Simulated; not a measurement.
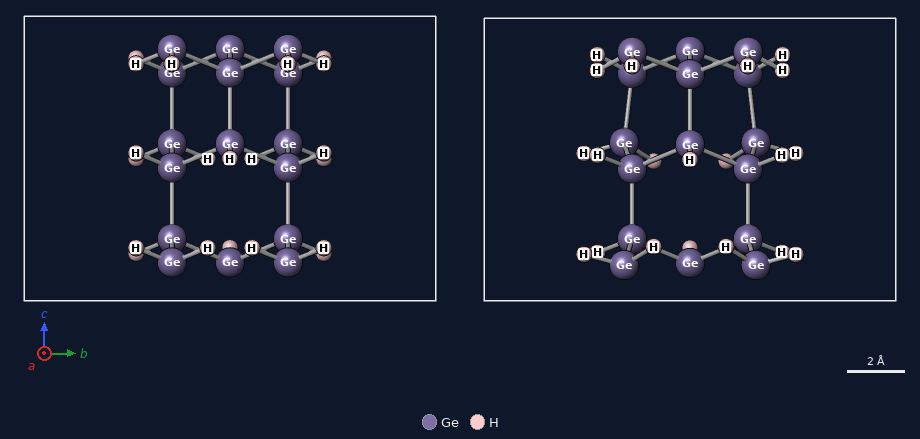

Two geometries of a wire of composition Ge₈H₁₁, drawn at one scale. One is the start of a relaxation, the other its converged end. A ball-and-stick model of the cell of the calculation, with the vacuum cut short (origin shifted), seen along the a axis.

Level of theory: DFT PBE, scalar-relativistic, plane waves, PAW. Settings: plane-wave cutoff 420 eV; k-point mesh 1 × 1 × 6; occupations gaussian; smearing width 0.05 eV; no spin polarisation; cell relaxed at fixed a, b, alpha, beta, gamma; force threshold 0.02 eV/Å; at most 45 steps.

### Which of the two is the end point?

The right one is the relaxed one. Case: wire along [1 1 1], 16 atoms a period, capped with H. After 8 accepted moves (9 points after the start) the energy has fallen by 0.534 eV per cell of the calculation. The largest force component goes from 0.56 to 0.0045 eV/Å. The SCF was repeated once at an unchanged geometry on a basis and grid sized afresh for the cell, which shifted the energy by 2.3 meV per cell of the calculation at most. The largest moves relative to the structure's centre, 0.57 Å, are those of H atoms. By element the largest moves are H 0.57 Å, Ge 0.31 Å. Along the periodic axis the drawn cell goes c 9.978 → 9.910 Å (−0.7 %). Near-neighbour distances that change, for instance: Ge–Ge 2.495 → 2.446 Å, Ge–Ge 2.495 → 2.469 Å, Ge–H 1.540 → 1.555 Å. Among the angles between lasting bonds that change: Ge–Ge–Ge 109.5° → 113.5°, Ge–Ge–Ge 109.5° → 112.7°, Ge–Ge–Ge 109.5° → 111.7°. Cost: 7.2 min on 4 threads of Arm Neoverse V2, on a shared host, peak memory 7.4 GiB.
